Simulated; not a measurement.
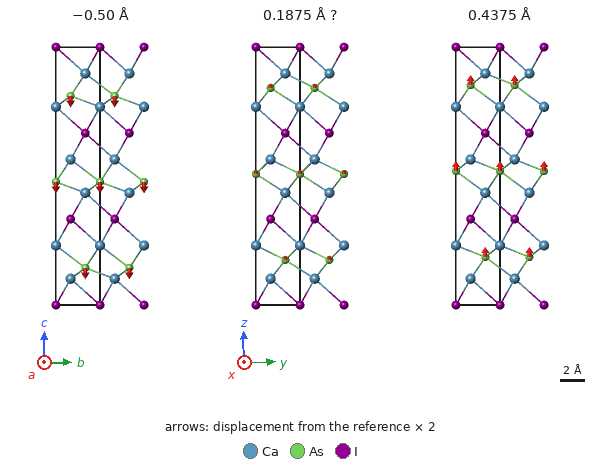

Energy scan for crystalline Ca2AsI (R-3m), in which the whole As sublattice is shifted rigidly, along Cartesian [0 0 1], all else fixed. Style: ball-and-stick. Shown: the conventional cell (3 times the calculation's cell), repeated 2 × 2 × 1 with one cell outlined, along the a axis. Red arrows: displacements from the reference. Lengths and directions refer to the drawn axes.

Computed with DFT r2SCAN, scalar-relativistic, plane waves, PAW. Set-up: plane-wave cutoff 500 eV; k-point mesh 6 × 6 × 6; occupations gaussian; smearing width 0.05 eV; no spin polarisation. Energies (free energies at the smearing named) are counted from the cell as listed in its source, which wasn't relaxed.

| displacement (Å) | energy change (meV/cell) |
| --- | --- |
| −0.5000 | 647 |
| −0.2500 | 167 |
| 0.0000 | 0 |
| 0.0625 | 11 |
| 0.1250 | 42 |
| 0.1875 | ? |
| 0.3125 | 259 |
| 0.3750 | 371 |
| 0.4375 | 500 |

**Fill in the missing row.**

A straight line between the two neighbours gives 114 meV/cell. A cubic through the four nearest rows (0.0625, 0.1250, 0.3125, 0.3750) gives, with Lagrange weights, (−0.3000)(11) + (1.0000)(42) + (0.5000)(259) + (−0.2000)(371) = 94 meV/cell. The calculation gives 94 meV/cell, so the cubic is right to the digits shown and the straight line 20 meV/cell too high, as the curve bends upwards here.

The whole profile:

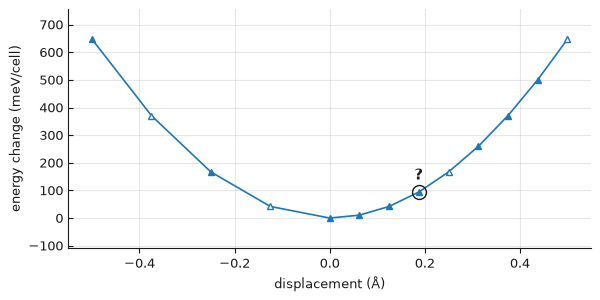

Run times: 9 of the runs behind this (r2SCAN single point; inputs of 4 atoms) took 16 to 35 s of wall time each (median 25 s), on one thread of Arm Neoverse V2. Launch command: `dft run input.yaml --threads 1 --pin off --max-ram 2560MiB --backend cpu --events-out ev --progress --plain --runs-dir out`. The hosts were shared with other jobs. The program was a development build.
